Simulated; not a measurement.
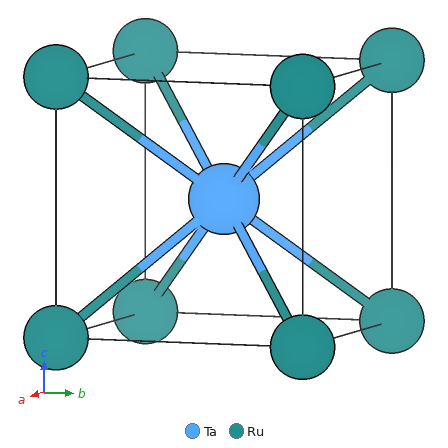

System: TaRu, space group Pm-3m (No. 221). The picture shows the cell.

Starting cell:
```yaml
crystal:
  lattice:
    - [3.13981, 0.00000, 0.00000]
    - [0.00000, 3.13981, 0.00000]
    - [0.00000, 0.00000, 3.13981]
  atoms:
    - { symbol: Ta, position: [0.50000, 0.50000, 0.50000] }
    - { symbol: Ru, position: [0.00000, 0.00000, 0.00000] }
```

Calculation: biaxial strain in the xy plane and strain along z of a crystal, fractional coordinates fixed, by plane-wave density functional theory with PAW datasets, free energies less that of the undisturbed cell, pressure positive in compression. Level: PBEsol, no spin polarisation.

wave cutoff 420 eV; k mesh 20×20×20; occupations Gaussian; smearing width 0.15 eV; k shift (0, 0, 0) (mesh steps); start relaxed.

Predict the map of the energy change and pressure over strain zz and strain xx = yy. The grid: strain zz −0.03, −0.015, 0, 0.015, 0.03 ; strain xx = yy −0.03, −0.015, 0, 0.015, 0.03.

At the origin a neighbouring grid point lies 3 meV/atom lower, so the given structure isn't at the minimum of this landscape. The energy change is least, −12 meV/atom, at strain zz of 0.03 and strain xx = yy of −0.015, and largest, 118 meV/atom, at strain zz of −0.03 and strain xx = yy of −0.03. The pressure is least, −19.81 GPa, at strain zz of 0.03 and strain xx = yy of 0.03, and largest, 30.14 GPa, at strain zz of −0.03 and strain xx = yy of −0.03.

Energy change (meV/atom); rows strain xx = yy, columns strain zz:
```json
{"": "-0.03", "-0.03": "118", "-0.015": "79", "0": "45", "0.015": "16", "0.03": "-6"}
{"": "-0.015", "-0.03": "49", "-0.015": "28", "0": "11", "0.015": "-3", "0.03": "-12"}
{"": "0", "-0.03": "8", "-0.015": "2", "0": "0", "0.015": "1", "0.03": "5"}
{"": "0.015", "-0.03": "-7", "-0.015": "-2", "0": "10", "0.015": "25", "0.03": "42"}
{"": "0.03", "-0.03": "3", "-0.015": "17", "0": "39", "0.015": "66", "0.03": "96"}
```

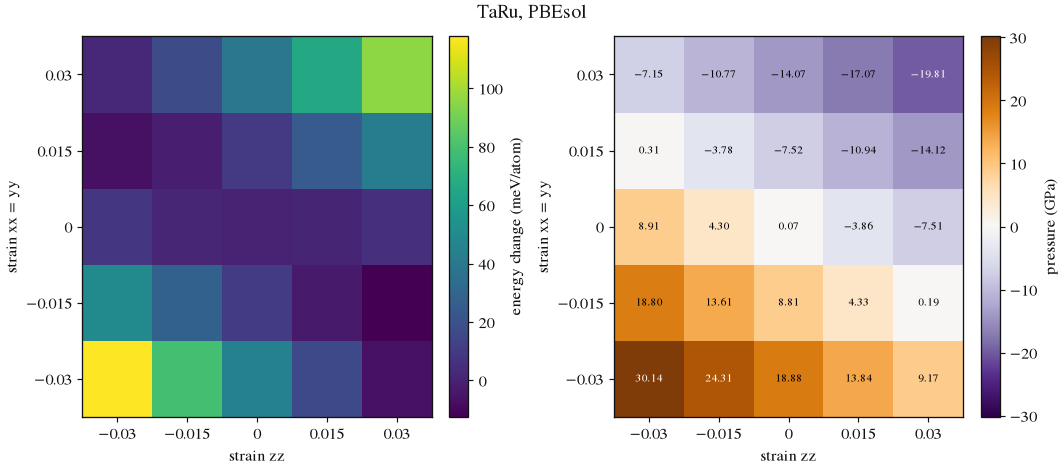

Note: no spin polarisation, a magnetic state may lie lower.

Run times: 25 of the runs behind this (PBEsol single point; inputs of 2 atoms) needed 2.8 to 12 s of wall time each (median 8.8 s), on 1 to 2 threads of AMD EPYC 7R43 (Zen 3) or Intel Xeon Platinum 8488C (Sapphire Rapids). Launch command of the longest: `dft run input.yaml --threads 2 --pin off --max-ram 5120MiB --backend cpu --events-out ev --progress --plain --runs-dir out`. The hosts were shared, and the program was a development build.
